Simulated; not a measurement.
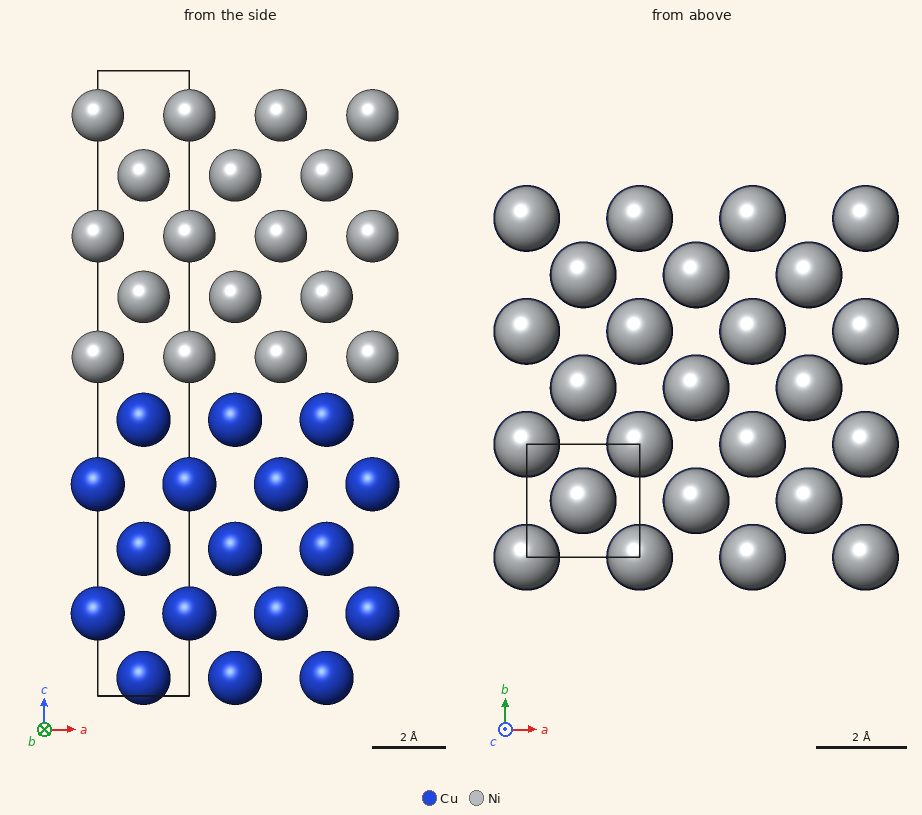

A spheres-only picture of a periodic stack of two materials, seen from the side and from above; the box is the simulation cell in a reduced setting, and 3×3 cells are drawn in the plane (a layer on the cell's face shows at both ends).

Give the two components and their Miller indices.

Answer. Cu (1 0 0) (Fm-3m, 5 atoms) and Ni (1 0 0) (Fm-3m, 5 atoms).

Give the in-plane cell and the period of the stack.

Answer. The in-plane vectors are 2.52 and 2.52 Å long, those of Cu, to which Ni is strained; the stack repeats after 17.2 Å.

The atoms and the stacking vector were relaxed with DFT PBEsol, scalar-relativistic, plane waves, PAW, the in-plane cell held. The two parents, named as they started, are listed structures, not always the stable forms, and thin layers can change their stacking on relaxation.

Cost: the PBEsol cell relaxation behind this (10 atoms in its input) took 6.8 min of wall time on 4 threads of Arm Neoverse V1, with a peak memory of 2.2 GiB. The host was shared, so the time is rough. The program was a development build.
